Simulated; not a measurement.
A periodic structure is given below.

```cif
data_structure
_symmetry_space_group_name_H-M 'P 1'
_symmetry_Int_Tables_number 1
_cell_length_a 6.0520
_cell_length_b 6.0520
_cell_length_c 6.4668
_cell_angle_alpha 90.000
_cell_angle_beta 90.000
_cell_angle_gamma 90.000
_cell_volume 236.86
loop_
_atom_site_label
_atom_site_type_symbol
_atom_site_fract_x
_atom_site_fract_y
_atom_site_fract_z
_atom_site_occupancy
Zn1 Zn 0.50000 0.50000 0.00000 1
Zn2 Zn 0.50000 0.00000 0.50000 1
Zn3 Zn 0.00000 0.50000 0.50000 1
Zn4 Zn 0.00000 0.00000 0.00000 1
Se1 Se 0.10997 0.88864 0.38994 1
Se2 Se 0.89003 0.38864 0.11006 1
Se3 Se 0.39003 0.11136 0.88994 1
Se4 Se 0.60997 0.61136 0.61006 1
Se5 Se 0.89003 0.11136 0.61006 1
Se6 Se 0.10997 0.61136 0.88994 1
Se7 Se 0.60997 0.88864 0.11006 1
Se8 Se 0.39003 0.38864 0.38994 1
```

What would you see if this were drawn?

The formula is ZnSe2. The lattice is primitive orthorhombic and the space group Pbca (No. 61). Counting shared atoms by their share gives 4 Zn, 8 Se, or 12 atoms. About every Zn there are six Se in an octahedral arrangement at 2.55 to 2.69 Å. Each Se atom is coordinated by three Zn and one Se in a distorted tetrahedral arrangement (2.55 to 2.69 Å to Zn, 2.37 Å to Se). The bonds build a three-dimensional framework.

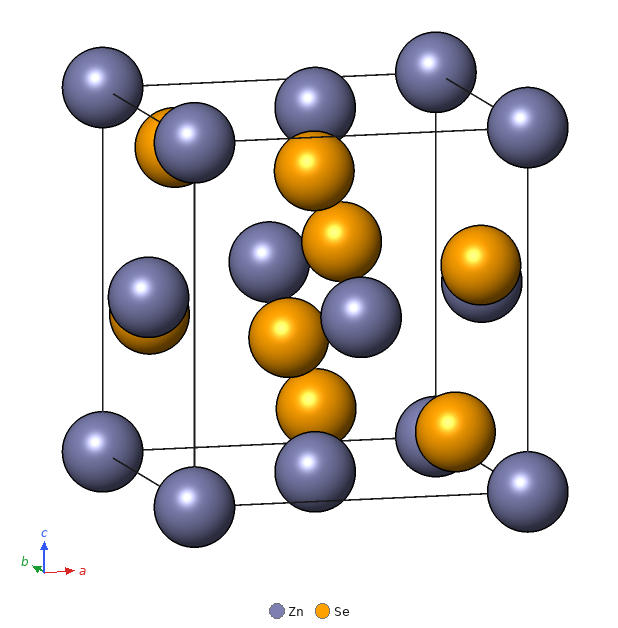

The crystal in a spheres-only representation, seen slightly off an axis. The edges of the conventional unit cell are marked.

The cell started as a structure listed in the Materials Project. Later steps of the study changed the cell or its atoms. It went into a calculation with the program.

Cost: the run behind this (12 atoms in its input, 2 SCF iterations) needed 2.8 min of wall time on 2 threads of Arm Neoverse V2, with a peak memory of 1.3 GiB. Launch command: `dft run input.yaml --threads 2 --pin off --max-ram 5120MiB --backend cpu --events-out ev --progress --plain --runs-dir out`. The host was shared, so the time is rough. The program was a development build.
